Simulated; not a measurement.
System: TiO₂, space group R-3m (No. 166).

Structure:
```cif
data_structure
_symmetry_space_group_name_H-M 'P 1'
_symmetry_Int_Tables_number 1
_cell_length_a 7.1924
_cell_length_b 7.1924
_cell_length_c 7.1924
_cell_angle_alpha 24.032
_cell_angle_beta 24.032
_cell_angle_gamma 24.032
_cell_volume 54.22
loop_
_atom_site_label
_atom_site_type_symbol
_atom_site_fract_x
_atom_site_fract_y
_atom_site_fract_z
_atom_site_occupancy
Ti1 Ti 0.00000 0.00000 0.00000 1
O1 O 0.37953 0.37953 0.37953 1
O2 O 0.62047 0.62047 0.62047 1
```

Calculation: all-electron LAPW DFT, no spin polarisation; energies at scaled volumes of the given cell, shape and fractions fixed, counted from the fit's minimum, third-order Birch-Murnaghan fit. Level: LDA.

k mesh 10×10×10; occupations Fermi–Dirac; smearing width 0.05 eV; potentials all electron LAPW, scalar relativistic; program settings basis error eV/atom 0.002.

What does the calculation give for the energy and pressure against volume? The volume takes the values 16.99, 17.35, 17.71, 18.07, 18.44, 18.80, 19.16 Å³/atom.

A third-order Birch–Murnaghan fit gives V0 = 17.06 Å³/atom, B0 = 146 GPa and B′ = 4.3. The energy rises from 0.12 meV/atom at volume 16.99 Å³/atom to 96.05 meV/atom at 19.16 Å³/atom. The pressure falls from 0.57 GPa at volume 16.99 Å³/atom to −13.21 GPa at 19.16 Å³/atom, and changes sign near 17.06 Å³/atom.

```json
{"volume (Å³/atom)": "16.99", "energy (meV/atom)": "0.12", "pressure (GPa)": "0.57"}
{"volume (Å³/atom)": "17.35", "energy (meV/atom)": "2.26", "pressure (GPa)": "-2.41"}
{"volume (Å³/atom)": "17.71", "energy (meV/atom)": "10.77", "pressure (GPa)": "-5.08"}
{"volume (Å³/atom)": "18.07", "energy (meV/atom)": "24.97", "pressure (GPa)": "-7.47"}
{"volume (Å³/atom)": "18.44", "energy (meV/atom)": "44.26", "pressure (GPa)": "-9.60"}
{"volume (Å³/atom)": "18.80", "energy (meV/atom)": "68.12", "pressure (GPa)": "-11.51"}
{"volume (Å³/atom)": "19.16", "energy (meV/atom)": "96.05", "pressure (GPa)": "-13.21"}
```

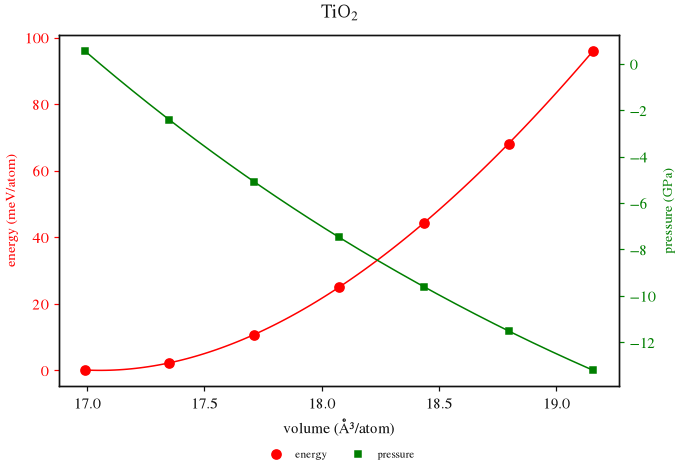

Caveats: the fit and the printed pressures may not fully agree, or the minimum may lie near the end of the range; the atomic fractions, and in a volume scan the shape, are frozen while scaling, which makes layered, chain and framework solids too stiff.

Run time: a run of the LDA equation of state behind this (3 atoms in its input) took 8.9 min of wall time on 2 threads of Intel Xeon at 2.5 GHz (Skylake/Cascade Lake). The host was shared, so the time is rough. The program was a development build.
